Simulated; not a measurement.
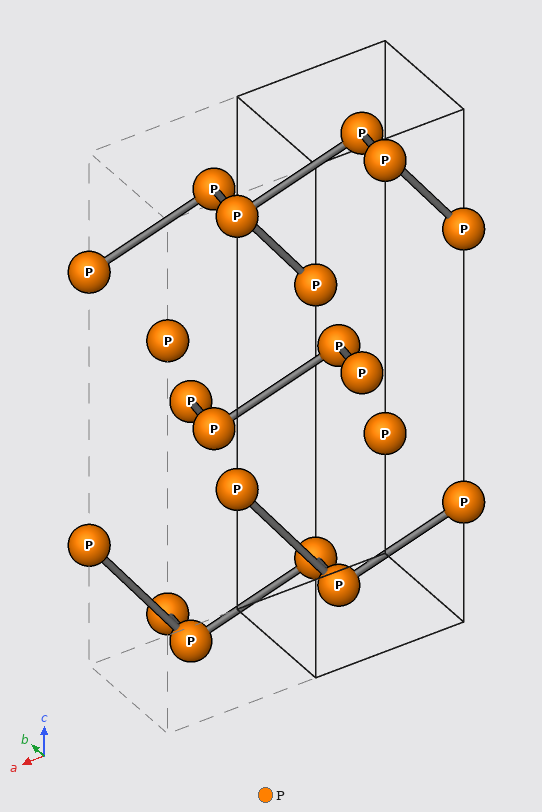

An orthographic ball-and-stick view of the structure, from a general direction. The drawing covers 2×1×1 cells, and the solid lines enclose one conventional unit cell. Cell: a = 3.524 Å, b = 3.524 Å, c = 8.283 Å, α = 90.00°, β = 90.00°, γ = 120.00°.

Explain the picture.

- The element is phosphorus.
- The space group is R-3m (No. 166); the lattice is rhombohedral (trigonal R).
- The cell holds six atoms.
- Each P atom is coordinated by three P in a trigonal pyramidal arrangement at about 2.3 Å.
- The contacts within bonding distance build P layers parallel to (001).

Provenance: a structure listed in the Materials Project. The cell was then strained or its atoms displaced on purpose. The program was used for an electronic-structure calculation on it.

Timing: the PBE+D3(BJ) single point behind this (2 atoms in its input) took 27 s of wall time on one thread of Arm Neoverse V1, with a peak memory of 0.6 GiB. The host was shared, and the program was a development build.
